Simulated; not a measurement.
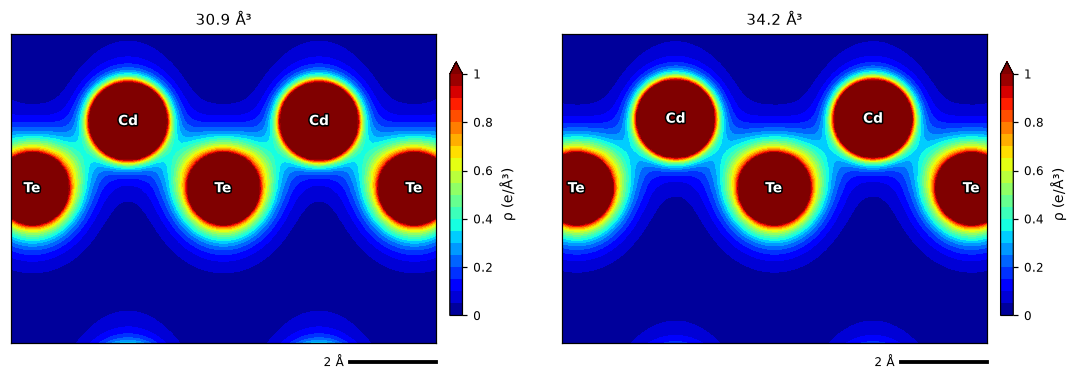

CdTe. The valence charge density (pseudo) of cells scaled evenly to different volumes (given per atom above each panel), on the (101̄) plane of each (indices in the axes of the cell below), at one length scale and on one colour scale.

Method: Kohn-Sham DFT of a periodic cell, HSE06, built-in PAW.

The largest cell:

```
Te Cd
1.0
     0.00000    3.24718    3.24718
     3.24718    0.00000    3.24718
     3.24718    3.24718    0.00000
Te Cd
1 1
Cartesian
  4.8708 4.8708 4.8708
  0.0000 0.0000 0.0000
```

| volume (Å³/atom) | Cd–Te contact in the plane (Å) | ρ at its midpoint (e/Å³) | pressure (GPa) | gap on the mesh (eV) | 
| --- | --- | --- | --- | --- |
| 30.95 | 2.719 | 0.405 | 7.4 | 1.98 | 
| 33.58 | 2.794 | ? | ? | ? | 
| 34.24 | 2.812 | 0.353 | 1.6 | 1.63 | 

> Estimate the missing row, and compare with the calculation.

Over the known rows ln ρ falls by 1.48 per Å of Cd–Te distance (the line through the two), which gives 0.363 e/Å³ at 2.794 Å; the calculation gives 0.362 e/Å³. For the pressure, a straight line in volume between the neighbouring rows gives 2.8 GPa; the calculation gives 2.5. For the gap on the mesh, a straight line in volume between the neighbouring rows gives 1.70 eV; the calculation gives 1.70.

Run times: 3 timed runs behind this (HSE06 single point; inputs of 2 atoms) needed 12 to 13 s of wall time each, on 2 threads of AMD EPYC 7B13 (Zen 3). Launch command: `dft run input.yaml --threads 2 --pin off --max-ram 5632MiB --backend cpu --events-out ev --progress --plain --runs-dir out`. The hosts were shared, so the times are rough. The program was a development build.
